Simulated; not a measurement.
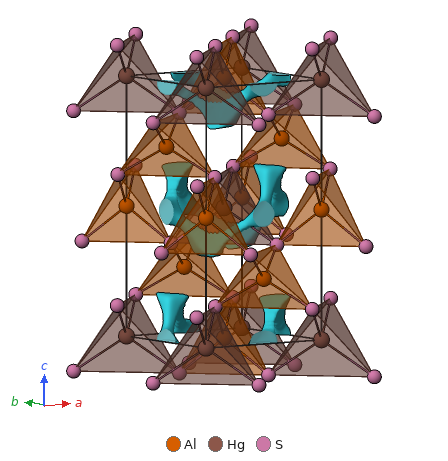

Bond-valence mismatch map for Li+ in Al₂HgS₄ in space group I-4: the teal surface encloses the points where |V − 1| < 0.6 v.u. (1×1×1 cells, view from a free direction). Pale faces close the region where the drawn box cuts it.

At each point the valence sum V of a Li+ ion is computed from the anions within 5 Å (s = exp((R0 − d)/b), R0 fitted to published crystal structures with b = 0.37 Å; R0: Li+–S 1.950 Å). Points too close to the other cations are excluded (2.0 Å from Al, 2.0 Å from Hg). Li+ is a guest here, not part of the formula. This is an empirical screen for pathways, not an energy calculation.

Origin of the cell: the geometry relaxed with the program, DFT, LDA, plane waves, PAW.

```xyz
14
Lattice="5.4278 0.0000 0.0000 0.0000 5.4278 0.0000 0.0000 0.0000 10.1373" Properties=species:S:1:pos:R:3 pbc="T T T"
Al    2.7139    0.0000    2.5343
Al    2.7139    2.7139    0.0000
Hg    0.0000    0.0000    0.0000
S     1.2290    4.1724    3.6656
S     4.1988    1.2554    3.6656
S     1.4585    1.4849    1.4030
S     3.9693    3.9429    1.4030
Al    0.0000    2.7139    7.6030
Al    0.0000    0.0000    5.0687
Hg    2.7139    2.7139    5.0687
S     3.9429    1.4585    8.7343
S     1.4849    3.9693    8.7343
S     4.1724    4.1988    6.4717
S     1.2554    1.2290    6.4717
```

How are the low-mismatch regions connected?

The regions form a two-dimensional network in layers parallel to (001).

At which mismatch do paths open?

From a mismatch of about 0.45 v.u. the regions form a two-dimensional network in layers parallel to (001). No third dimension opens below 0.7 v.u. These are grid estimates, good to about 0.1 v.u.

Run time: the LDA relaxation behind this (7 atoms in its input) took 24 s of wall time on 2 threads of AMD EPYC 7R13 (Zen 3), with a peak memory of 0.61 GiB. Command: `dft run input.yaml --threads 2 --pin off --max-ram 29491MiB --backend cpu --events-out ev --progress --plain --runs-dir out`. The host was shared with other jobs. The program was a development build.
